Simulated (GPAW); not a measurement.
# CuO (Cc) in GPAW: reference runs

Reference runs on CuO: the cell as given.

All numbers are computed with GPAW 26.7.0; they aren't measurements. Logs are shortened: lines on timing, memory, paths and dates and some standing lists are left out, and cuts for length are marked. The log counts tension as positive stress, the text compression.

## Step 1: Starting point

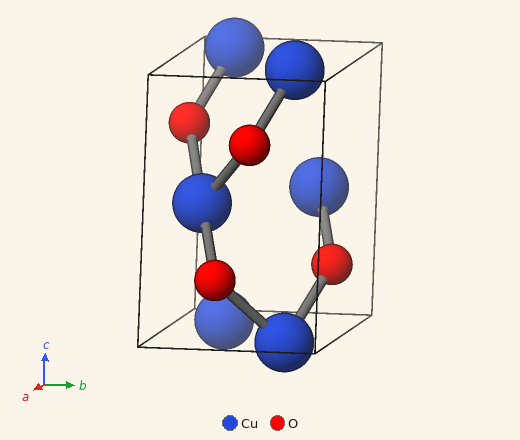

The structure, seen slightly off an axis (copper blue, oxygen red).

## Step 2: Single point, PBE

Contents of run.py:

```python
from ase import Atoms
from ase.dft.bandgap import bandgap
from ase.io import write
from ase.units import GPa
from gpaw import GPAW, PW

atoms = Atoms(['Cu', 'Cu', 'O', 'O'],
              cell=[[2.34464976, -1.71339982, 0.0],
                    [2.34464976, 1.71339982, 0.0],
                    [-0.86054991, 0.0, 5.05943948]],
              scaled_positions=[[0.0032, 0.4968, 0.0],
                                [0.4968, 0.0032, 0.5],
                                [0.5714, 0.4056, 0.2537],
                                [0.4056, 0.5714, 0.7537]],
              pbc=True)

calc = GPAW(mode=PW(800),
            xc='PBE',
            kpts={'size': (10, 10, 5), 'gamma': True},
            occupations={'name': 'fermi-dirac', 'width': 0.05},
            nbands=33,
            convergence={'density': 1e-05, 'energy': 1e-05},
            maxiter=150,
            txt='gpaw.txt')
atoms.calc = calc
energy = atoms.get_potential_energy()
forces = atoms.get_forces()
stress = atoms.get_stress()
calc.write('gs.gpw')
write('result.traj', atoms)
print(f'Energy: {energy:.6f} eV')
print('Forces (eV/A):')
print(forces.round(4))
print('Stress (GPa):', (stress / GPa).round(3))
print('Fermi level:', round(calc.get_fermi_level(), 4), 'eV')
print(f'Gap: {bandgap(calc)[0]:.4f} eV, direct: {bandgap(calc, direct=True)[0]:.4f} eV')
```

Potentials or basis: GPAW PAW data sets (gpaw-data 1.2.1), pw.

The run is started by

```bash
> OMP_NUM_THREADS=1 python run.py
```

gpaw.txt:

```text
__  _  _
 | _ |_)|_||  |
 |__||  | ||/\| - 26.7.0

Input parameters:
  mode=PW(ecut=800.0),
  convergence={'density': 1e-05, 'energy': 1e-05},
  kpts=MonkhorstPack(size=(10, 10, 5), gamma=True),
  maxiter=150,
  nbands=33,
  occupations=Occupations(name='fermi-dirac', width=0.05),
  xc=XC(name='PBE')

Diagonalizing LCAO Hamiltonian
Converting LCAO to pw mode

          O

       Cu
          O
         Cu

Atoms  # Å, Bohr magnetons
|   | symbol |        x |         y |        z |    initial magnetic moments |
|---|--------|----------|-----------|----------|-----------------------------|
| 0 |     Cu | 1.172325 |  0.845734 | 0.000000 | ( 0.0000,  0.0000,  0.0000) |
| 1 |     Cu | 0.742050 | -0.845734 | 2.529720 | ( 0.0000,  0.0000,  0.0000) |
| 2 |      O | 2.072401 | -0.284082 | 1.283580 | ( 0.0000,  0.0000,  0.0000) |
| 3 |      O | 1.642126 |  0.284082 | 3.813300 | ( 0.0000,  0.0000,  0.0000) |

Unit cell  # Å
| periodic |         x |         y |        z |  lengths |    angles |
|----------|-----------|-----------|----------|----------|-----------|
|      yes |  2.344650 | -1.713400 | 0.000000 | 2.903984 | 97.780775 |
|      yes |  2.344650 |  1.713400 | 0.000000 | 2.903984 | 97.780775 |
|      yes | -0.860550 |  0.000000 | 5.059439 | 5.132102 | 72.316432 |

Number of symmetries: 1
Symmetry operations  # r_c * U_cc + t_c -> r_c
|   | kind |            matrix            |
|---|------|------------------------------|
| 0 |  E   |  1, 0, 0,  0, 1, 0,  0, 0, 1 |

BZ-sampling:
  Number of BZ points: 500
  Number of IBZ points: 252

  Monkhorst-Pack size: [10, 10, 5]
  Monkhorst-Pack shift: [0.05, 0.05, 0.0]

K-points  # in reciprocal-cell coordinates
|     |                                coordinates |     weight |
|-----|--------------------------------------------|------------|
|   0 | (  0.00000000,   0.00000000,   0.00000000) | 0.00200000 |
|   1 | (  0.00000000,   0.00000000,   0.20000000) | 0.00400000 |
|   2 | (  0.00000000,   0.00000000,   0.40000000) | 0.00400000 |
|   3 | (  0.00000000,   0.10000000,  -0.40000000) | 0.00400000 |
|   4 | (  0.00000000,   0.10000000,  -0.20000000) | 0.00400000 |
|   5 | (  0.00000000,   0.10000000,   0.00000000) | 0.00400000 |
|   6 | (  0.00000000,   0.10000000,   0.20000000) | 0.00400000 |
|   7 | (  0.00000000,   0.10000000,   0.40000000) | 0.00400000 |
|   8 | (  0.00000000,   0.20000000,  -0.40000000) | 0.00400000 |
|   9 | (  0.00000000,   0.20000000,  -0.20000000) | 0.00400000 |
| ... |                                            |            |
| 251 | (  0.50000000,   0.50000000,   0.40000000) | 0.00400000 |

Plane wave coefficients: 2104
Cutoff: 800.0 eV

Spin-components: 1 (collinear spins)
Bands:           33
Projectors:      22
Spin-degeneracy: 2
Datatype:        complex128

Parallelization:
  kpt:    1
  domain: 1
  band:   1

Density:
  Valence electrons: 34.0
  Components: 1
  Grid points: [20 20 35]
  Charge: 0.0  # |e|

Potential:
  Grid points: [20 20 35]

species:
  Cu:
    name:    Copper
    Z:       29.0
    valence: 11
    core:    18
    charge:  0.0  # [|e|]
    compensation charges:
      type: gauss
      rc: 0.33  # [Å]
      lmax: 2
    cutoffs:
      filter: 2.06  # [Å]
      core: 2.43  # [Å]
    projectors
    | kind |    occ | energy [eV] | rcut [Å] |
    |------|--------|-------------|----------|
    |   4s |  1.000 |      -4.609 |    1.164 |
    |   4p |  0.000 |      -0.698 |    1.164 |
    |   3d | 10.000 |      -5.039 |    1.058 |
    |    s |        |      22.603 |    1.164 |
    |    p |        |      26.513 |    1.164 |
    |    d |        |      22.172 |    1.058 |

    Using partial waves for Cu as LCAO basis

  O:
    name:    Oxygen
    Z:       8.0
    valence: 6
    core:    2
    charge:  0.0  # [|e|]
    compensation charges:
      type: gauss
      rc: 0.21  # [Å]
      lmax: 2
    cutoffs:
      filter: 1.17  # [Å]
      core: 0.83  # [Å]
    projectors
    | kind |    occ | energy [eV] | rcut [Å] |
    |------|--------|-------------|----------|
    |   2s |  2.000 |     -23.961 |    0.688 |
    |   2p |  4.000 |      -9.029 |    0.598 |
    |    s |        |       3.251 |    0.688 |
    |    p |        |      18.182 |    0.598 |
    |    d |        |       0.000 |    0.619 |

    Using partial waves for O as LCAO basis

Reference energy: -94124.608285  # eV

eigensolver:
  PPCG
  Converge bands: occupied
  niter=2

density mixing:
  MSR1-Mixer
  Pratt-step length: 0.05
  Maximum mixing coefficient: 0.75
  Old densities: 10
  SVD Regularization: 0.005
  Good broyden scale: 1.0
  Trust region scale: 1.0
  Backstep threshold: 4.0
  History deletion threshold: 6.0
  Fourier metric: weight=20.0, sigma=0.015

occupation numbers:
  Fermi-Dirac:
    width: 0.0500  # eV

poisson solver:
  ecut: 6400.0  # eV

xc functional:
  name: PBE with 2 nearest neighbor stencil

convergence criteria:
[... 6 lines left out ...]
|iter     | |      energy | eigst |  dens |
|---------|-|-------------|-------|-------|
|iter:   1| |  -25.839161 | +0.20 |       |
|iter:   2| |  -23.333874 | -1.82 | -0.89 |
|iter:   3| |  -19.833263 | -1.20 | -0.98 |
|iter:   4| |  -19.785026 | -3.32 | -1.59 |
|iter:   5| |  -19.987042 | -2.73 | -1.74 |
|iter:   6| |  -19.752338 | -2.90 | -1.52 |
|iter:   7| |  -19.748872 | -3.65 | -2.39 |
|iter:   8| |  -19.748726 | -5.26 | -2.81 |
|iter:   9| |  -19.748754c| -5.71 | -3.19 |
|iter:  10| |  -19.748739c| -6.18 | -3.49 |
|iter:  11| |  -19.748737c| -6.90 | -3.82 |
|iter:  12| |  -19.748736c| -7.48c| -4.44 |
|iter:  13| |  -19.748736c| -7.89c| -4.92 |
|iter:  14| |  -19.748736c| -8.73c| -5.51c|

Converged in 14 steps
Energy contributions relative to reference atoms: (reference = -94124.608285)

Energy contributions:
  Kinetic:           2.223137
  Coulomb:          -7.467842
  Zero:              0.628562
  External:          0.000000
  Xc:              -15.123048
  Entropy:          -0.019090
  Spinorbit:         0.000000
  ----------------------------
  Free energy:     -19.758281
  Extrapolated:    -19.748736

dipole moment: (-8.228526, 0.000000, -10.968199)  # |e|*Ang

Fermi level: 6.502
Eigenvalues  # (at kpt = [0.000, 0.000, 0.000])
| band index |      eig [eV] | occ [0-2] |
|------------|---------------|-----------|
|          0 |       -13.395 |     2.000 |
|        ... |               |           |
|          8 |         3.456 |     2.000 |
|          9 |         3.744 |     2.000 |
|         10 |         3.832 |     2.000 |
|         11 |         3.979 |     2.000 |
|         12 |         4.184 |     2.000 |
|         13 |         4.282 |     2.000 |
[... 8 lines left out ...]
|         22 |        22.155 |     0.000 |
|         23 |        22.919 |     0.000 |
|        ... |               |           |
|         32 |        30.167 |     0.000 |

No gap
No difference between direct/indirect transitions

Forces  # eV/Ang
|        x |        y |        z |
|----------|----------|----------|
| -0.69206 |  0.39085 |  0.27125 |  # Cu   0
| -0.69206 | -0.39085 |  0.27123 |  # Cu   1
|  0.69198 |  0.22415 | -0.27109 |  # O    2
|  0.69198 | -0.22415 | -0.27129 |  # O    3

Stress tensor  # eV/Ang^3
|         x |         y |         z |
|-----------|-----------|-----------|
| -0.049722 |  0.000000 |  0.013914 |
|  0.000000 | -0.049100 |  0.000000 |
|  0.013914 |  0.000000 | -0.048592 |

# Writing to gs.gpw (mode='')
```

It took 6.4 min on 1 thread of Arm Neoverse V1, shared host; peak memory 0.55 GiB.

Results:

| Property | Result |
| --- | --- |
| Free energy | -19.7583 eV |
| Pressure | 7.9 GPa |
| Largest force | 0.840 eV/Å |
| Band gap on the k mesh | none (metal or under the smearing width) |

Forces in eV/Å, atoms in the order of the input:
```
Cu  -0.692  0.391  0.271
Cu  -0.692 -0.391  0.271
O    0.692  0.224 -0.271
O    0.692 -0.224 -0.271
```

Stress tensor (GPa, compression positive):
```
 7.97  0.00 -2.23
 0.00  7.87  0.00
-2.23  0.00  7.79
```

Caveat: the run has no spin polarisation, though such a crystal can be magnetic; semilocal functionals often make such compounds metallic where correlation or magnetic order opens a gap, which also shifts bond lengths.
